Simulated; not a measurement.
Consider Li2S.

```yaml
crystal:
  lattice:
    - [5.70537, 0.00000, 0.00000]
    - [0.00000, 5.70537, 0.00000]
    - [0.00000, 0.00000, 5.70537]
  atoms:
    - { symbol: Li, position: [0.75000, 0.25000, 0.25000] }
    - { symbol: Li, position: [0.25000, 0.75000, 0.25000] }
    - { symbol: Li, position: [0.25000, 0.25000, 0.75000] }
    - { symbol: Li, position: [0.75000, 0.75000, 0.75000] }
    - { symbol: Li, position: [0.25000, 0.25000, 0.25000] }
    - { symbol: Li, position: [0.75000, 0.75000, 0.25000] }
    - { symbol: Li, position: [0.75000, 0.25000, 0.75000] }
    - { symbol: Li, position: [0.25000, 0.75000, 0.75000] }
    - { symbol: S, position: [0.00000, 0.00000, 0.00000] }
    - { symbol: S, position: [0.50000, 0.50000, 0.00000] }
    - { symbol: S, position: [0.50000, 0.00000, 0.50000] }
    - { symbol: S, position: [0.00000, 0.50000, 0.50000] }
```

Space group Fm-3m; a cell that goes back to a database of computed crystals (as listed there, or changed since), not necessarily the ambient phase.

The calculation used DFT PBE, scalar-relativistic, plane waves, PAW.

Q: What can the converged valence pseudo-density and electron localisation function tell about the bonding?

A: Li–S (2.47 Å): ρ is about 0.29 e/Å³ halfway; the ELF peaks at about 0.85 in the valence shell of S, 0.9 Å from its nucleus, and falls to about 0.05 next to Li: a closed-shell, largely ionic contact.

Q: Does the calculation give a band gap?

A: It is gapped, with a Kohn–Sham gap of 3.4 eV on the k-point mesh, an upper bound to the gap of this method.

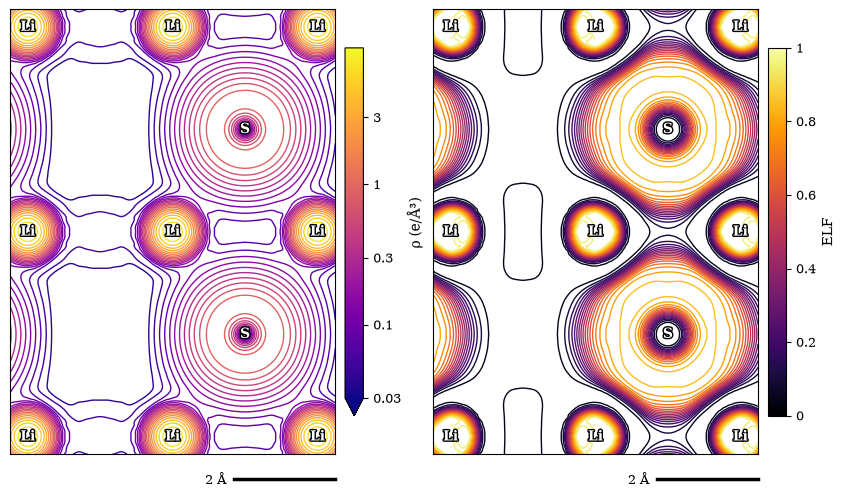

Computed valence pseudo-density and electron localisation function on the (011) plane of the conventional cell, in this order. 

Core electrons are frozen (PAW), and the valence fields are smoothed inside the atomic spheres.

A run of the PBE cell relaxation behind this (3 atoms in its input) took 1.2 s (wall time) on 4 threads of Arm Neoverse V2, with a peak memory of 0.31 GiB. The command was `dft run input.yaml --threads 4 --pin off --max-ram 8192MiB --backend cpu --events-out ev --progress --plain --runs-dir out`. The host was shared, and the program was a development build.
